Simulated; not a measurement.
System: BN, space group P6_3/mmc (No. 194).

Structure:
```cif
data_structure
_symmetry_space_group_name_H-M 'P 1'
_symmetry_Int_Tables_number 1
_cell_length_a 2.4924
_cell_length_b 2.4924
_cell_length_c 5.8558
_cell_angle_alpha 90.000
_cell_angle_beta 90.000
_cell_angle_gamma 120.000
_cell_volume 31.50
loop_
_atom_site_label
_atom_site_type_symbol
_atom_site_fract_x
_atom_site_fract_y
_atom_site_fract_z
_atom_site_occupancy
B1 B 0.33333 0.66667 0.25000 1
B2 B 0.66667 0.33333 0.75000 1
N1 N 0.33333 0.66667 0.75000 1
N2 N 0.66667 0.33333 0.25000 1
```

How it was computed, with an electronic-structure code: infrared-active and silent optical phonons at the zone centre of an insulator with atoms at rest in the given cell, intensity summed over the level, zero macroscopic field, imaginary frequencies are negative; PAW. Level: PBE with D3(BJ), no spin polarisation.

```tsv
setting	value
wave cutoff	420 eV
k mesh	12×12×4
occupations	fixed
pressure	7 GPa
```

Describe the result: the infrared spectrum of the zone-centre phonons.

The strongest infrared line is at 1382.8 cm⁻¹, followed by 685.6 (8 % of it).

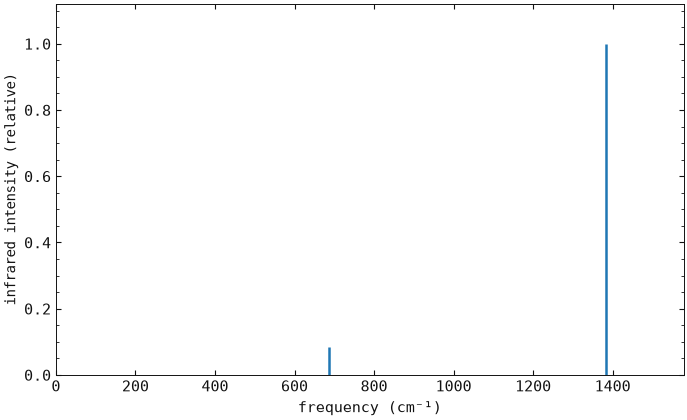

The spectrum is scaled to its strongest line. These are zero-field (TO) frequencies; inactive modes don't show.

Caveats: a known weakness of the program can leave such a cell on a higher state.

The PBE+D3(BJ) phonon run behind this took 47 s (wall time) on one thread of Intel Xeon Platinum 8488C (Sapphire Rapids), with a peak memory of 0.62 GiB. Launch command: `dft run input.yaml --threads 1 --pin off --max-ram 3072MiB --backend cpu --events-out ev --progress --plain --runs-dir out`. The host was shared, and the program was a development build.
